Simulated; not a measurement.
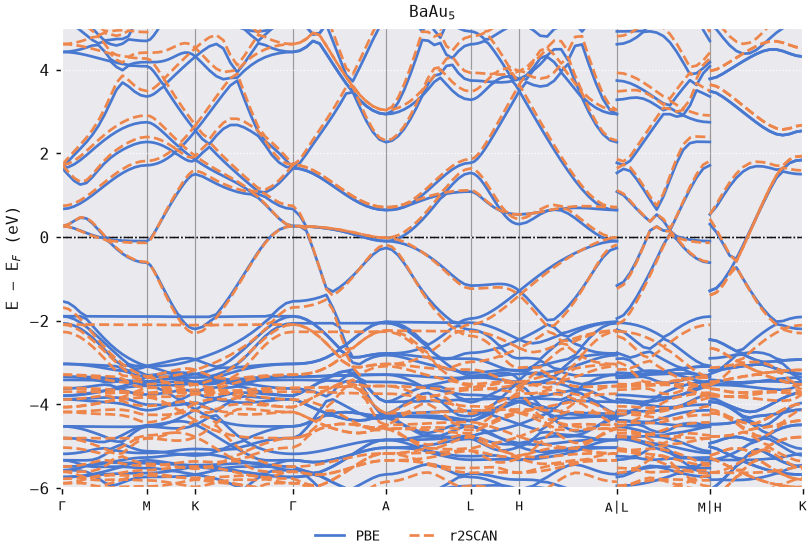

Band structures of BaAu5, space group P6/mmm, 6 atoms in the cell, by two methods on the same cell. Each is counted from its own Fermi level.

**What changes from one method to the other?**

Both give a metal. The 5 bands that come within 1 eV of the Fermi level differ by 0.08 eV on average and by 0.20 eV at most (between K and Γ).

Settings. PBE: DFT PBE, scalar-relativistic, plane waves, PAW, no spin polarisation, 9×9×8 k mesh, 420 eV cutoff. r2SCAN: DFT r2SCAN, scalar-relativistic, plane waves, PAW, no spin polarisation, 9×9×8 k mesh, 500 eV cutoff.

Spin-orbit coupling is left out, which matters for Au.

Of two timed runs behind this, the shorter needed 2.8 min of wall time and the longer 2.9 min, on one thread of Intel Xeon Platinum 8375C (Ice Lake) or Intel Xeon Platinum 8488C (Sapphire Rapids). Shared hosts; development build.
